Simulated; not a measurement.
Structure data:

```
CELL_PARAMETERS angstrom
5.79128 0.00000 0.00000
0.00000 5.79128 0.00000
0.00000 0.00000 5.79128
ATOMIC_POSITIONS crystal
Ag 0.50000 0.00000 0.00000
Br 0.00000 0.00000 0.00000
Ag 0.50000 0.50000 0.50000
Br 0.00000 0.50000 0.50000
Ag 0.00000 0.00000 0.50000
Br 0.50000 0.00000 0.50000
Ag 0.00000 0.50000 0.00000
Br 0.50000 0.50000 0.00000
```

Summarise the structure in words.

Answer. The solid is AgBr. The lattice is face-centred cubic and the space group Fm-3m (No. 225). The arrangement is known as rock salt (NaCl type). The cell comprises 4 formula units: 4 Ag, 4 Br. Ag is surrounded by six Br in an octahedral arrangement at 2.90 Å. Br is coordinated by six Ag in an octahedral arrangement at 2.90 Å. The bonds build a three-dimensional framework.

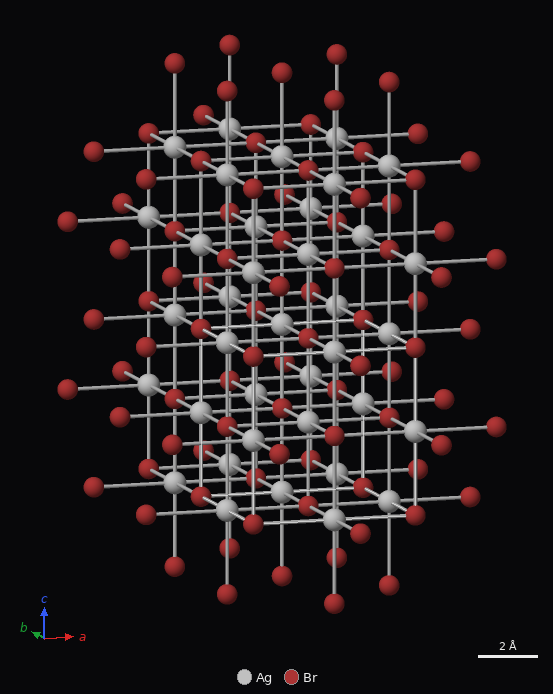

Ball-and-stick drawing of the structure, looking slightly off an axis. Shown are 1×2×2 repeats of the conventional unit cell, one of them outlined in solid lines. A few atoms beyond the faces are included. Colours: silver light grey, bromine brown.

The structure was taken from a structure as deposited in the Crystallography Open Database. The cell was then strained or its atoms displaced on purpose. It was the input of a calculation with the program.

Run time: the run behind this (2 atoms in its input) took 2.7 s (wall time) on one thread of Intel Xeon 6975P-C (Granite Rapids), with a peak memory of 0.47 GiB. Launch command: `dft run input.yaml --threads 1 --pin off --max-ram 3072MiB --backend cpu --events-out ev --progress --plain --runs-dir out`. The host was shared with other jobs. The program was a development build.
